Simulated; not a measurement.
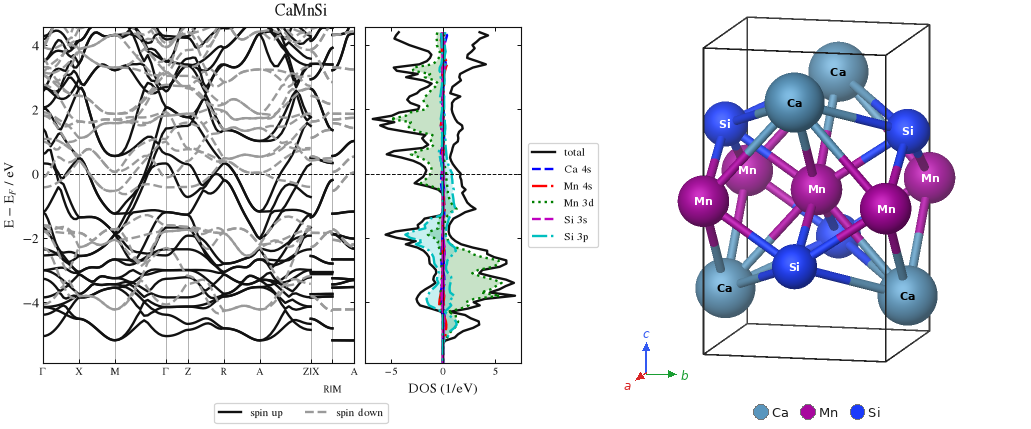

Band structure and density of states, beside the structure. Energies are counted from the Fermi level. The partial curves are projected on Löwdin-orthogonalised atomic shells; they sum to less than the total at higher energies, where shells without a projector contribute. Spin-down states are drawn negative.

This input was run:

```
crystal:
  lattice:
    - [4.228367484, 0.0, 0.0]
    - [0.0, 4.228367484, 0.0]
    - [0.0, 0.0, 7.0149070136]
  atoms:
    - { symbol: Ca, position: [0.5, 0.0, 0.1660344037] }
    - { symbol: Ca, position: [0.0, 0.5, 0.8339655963] }
    - { symbol: Mn, position: [0.0, 0.0, 0.5], spin: 4.03 }
    - { symbol: Mn, position: [0.5, 0.5, 0.5], spin: 4.03 }
    - { symbol: Si, position: [0.5, 0.0, 0.7017521436] }
    - { symbol: Si, position: [0.0, 0.5, 0.2982478564] }
basis:
  ecutwfc: 500
kpoints:
  mp_grid: { grid: [8, 8, 6] }
  band_path:
    path:
      - [[0.0, 0.0, 0.0], [0.0, 0.5, 0.0], [0.5, 0.5, 0.0], [0.0, 0.0, 0.0], [0.0, 0.0, 0.5], [0.0, 0.5, 0.5], [0.5, 0.5, 0.5], [0.0, 0.0, 0.5]]
      - [[0.0, 0.5, 0.0], [0.0, 0.5, 0.5]]
      - [[0.5, 0.5, 0.0], [0.5, 0.5, 0.5]]
    npoints: 14
hamiltonian:
  xc: r2scan
scf:
  occupations: { method: gaussian, width: 0.1 }
  n_extra_bands: 15
output:
  forces: true
  stress: true
  eigenvalues: true
  populations: true
  dos: { projected: true, de: 0.02, nscf_kmesh: { grid: [12, 12, 9] } }
  bader: true
  write_density: true
  write_potential: true
  elf: true
  volumetric_format: npy
magnetization:
  spin_polarized: true
checkpoint:
  read: start.run
  write: ck
  compress: false
  write_wavefunctions: false
  write_every: 100000
```

Launched with:
```bash
dft run input.yaml --threads 1 --pin off --max-ram 2560MiB --backend cpu --events-out ev --progress --plain --runs-dir out
```

Q: Metal, semiconductor or insulator?

A: A metal: 3 spin-up and 2 spin-down bands cross the Fermi level along this path.

Q: Where is the centre of the Mn 3d band?

A: Over the range shown, the centre of the Mn 3d weight lies 1.0 eV below the Fermi level, and about 55 % of the shell is filled. The centres of the two spins are 4.2 eV apart (the exchange splitting).

Q: How spin-polarised are the states at the Fermi level?

A: At the Fermi level spin up gives about 1.5 and spin down about 1.9 states per eV, a polarisation (up − down)/(up + down) of about −0.1.

The run may have settled in a state above the lowest, so this need not be the ground state. A lower state was found for this cell.

The calculation behind this (6 atoms in its input, 3 SCF iterations) took 4.8 min of wall time on one thread of Intel Xeon Platinum 8259CL (Skylake/Cascade Lake). The host was shared with other jobs. The program was a development build.
